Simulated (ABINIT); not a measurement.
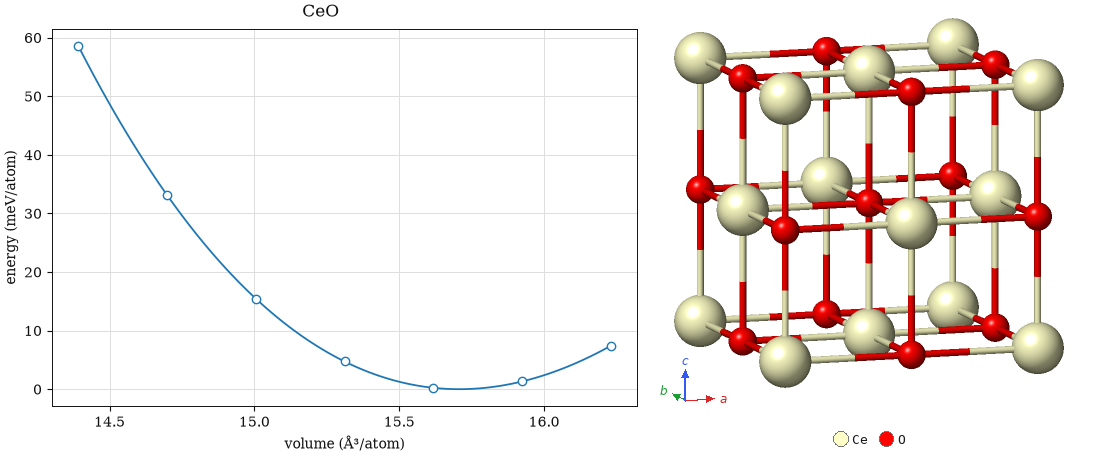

The figure shows the energy against volume for CeO, space group Fm-3m (No. 225). The conventional cell is drawn beside the plot.

The given structure:
```
CELL_PARAMETERS angstrom
0.00000 2.48314 2.48314
2.48314 0.00000 2.48314
2.48314 2.48314 0.00000
ATOMIC_POSITIONS crystal
Ce 0.00000 0.00000 0.00000
O 0.50000 0.50000 0.50000
```

Method: plane-wave DFT, collinear spins; energies at scaled volumes of the given cell, shape and fractions fixed, counted from the fit's minimum, third-order Birch-Murnaghan fit (ABINIT 10.8.3). Level: PBE, collinear spin.

- k mesh: 9×9×9
- occupations: Fermi–Dirac
- smearing width: 0.05 eV
- potentials: JTH PAW PBE v2.0
- wave cutoff: 625.9 eV
- program settings: ecut fine grid 1224.51 eV

This calculation gives: equilibrium volume 15.71 Å³/atom and bulk modulus 145 GPa.

Now O is replaced by S on all its sites, which gives CeS in the same structure. The second calculation uses wave cutoff 544.2277 eV and k mesh 8×8×8. How do these quantities change?

The equilibrium volume rises from 15.71 to 23.33 Å³/atom (+49 %) and the bulk modulus falls from 145 to 81 GPa (−44 %).

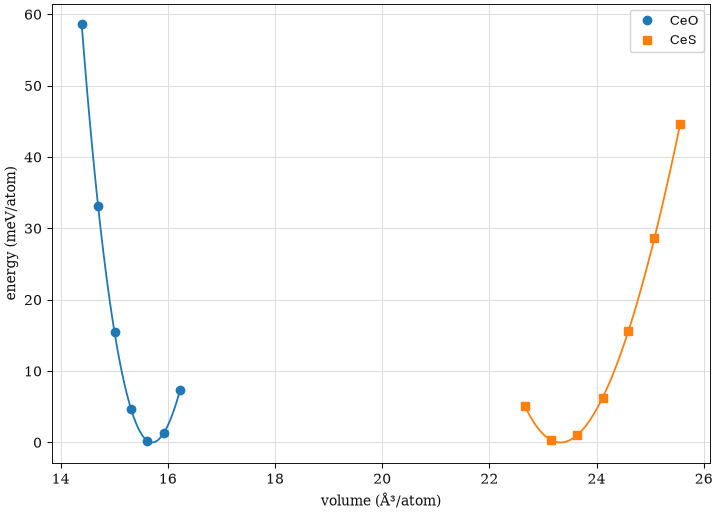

The two results together.

For both, limits of the calculation: may lie on a higher state; pressures at fixed basis lie under the slope of the energies.

V0 and the bulk modulus come from third-order Birch–Murnaghan fits.

Cost: of two timed runs behind this (PBE equation of state; inputs of 2 atoms), the shorter needed 9.6 min of wall time and the longer 11 min, on one thread of Arm Neoverse V1 or Arm Neoverse V2. Launch command: `abinit run.abi > log 2>&1`. The hosts were shared with other jobs, which can slow a run.
